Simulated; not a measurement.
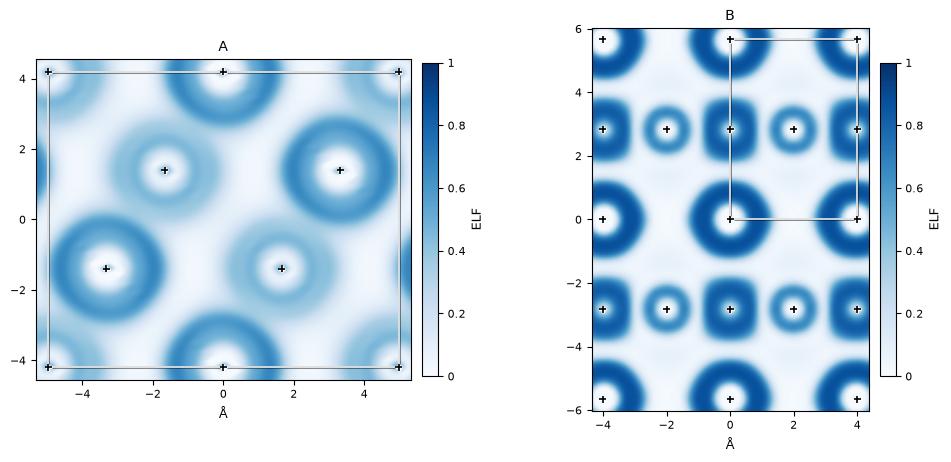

The ELF of 2 systems, each on a plane through atoms (crosses mark nuclei in the plane).

Level of theory: Kohn-Sham DFT of a periodic cell, PBE, built-in PAW.

System 1: BiTe, the (110) plane of the conventional cell. Space group R-3m; a cell that goes back to a database of computed crystals (as listed there, or changed since), not necessarily the ambient phase.

```
CELL_PARAMETERS angstrom
4.84542 0.00000 0.00000
-2.42271 4.19625 0.00000
0.00000 0.00000 9.95188
ATOMIC_POSITIONS crystal
Bi 0.33333 0.66667 0.16667
Bi 0.00000 0.00000 0.50000
Bi 0.66667 0.33333 0.83333
Te 0.00000 0.00000 0.00000
Te 0.66667 0.33333 0.33333
Te 0.33333 0.66667 0.66667
```

System 2: BaTiO3, the (101̄) plane of the conventional cell. Space group Pm-3m.

Question: Match each panel to its system.

Answer: Panel A is system 1, BiTe: the plane holds Bi and Te. Bi–Te (3.25 Å): the ELF peaks at about 0.60 in the valence shell of Te, 1.3 Å from its nucleus, and drops to about 0.35 between the two atoms. Panel B is system 2, BaTiO3: the plane holds Ba, Ti and O. Ti–O (2.00 Å): the ELF peaks at about 0.80 in the valence shell of O, 0.6 Å from its nucleus, and is about 0.20 at the midpoint; no shared electron pair shows on this line.

Run times: of two timed runs behind this (PBE band structure; inputs of 2 to 5 atoms), the shorter needed 3.9 s of wall time and the longer 6 s, on 2 threads of Arm Neoverse V2. Launch command: `dft run input.yaml --threads 2 --pin off --max-ram 5632MiB --backend cpu --events-out ev --progress --plain --runs-dir out`. The hosts were shared, and the program was a development build.
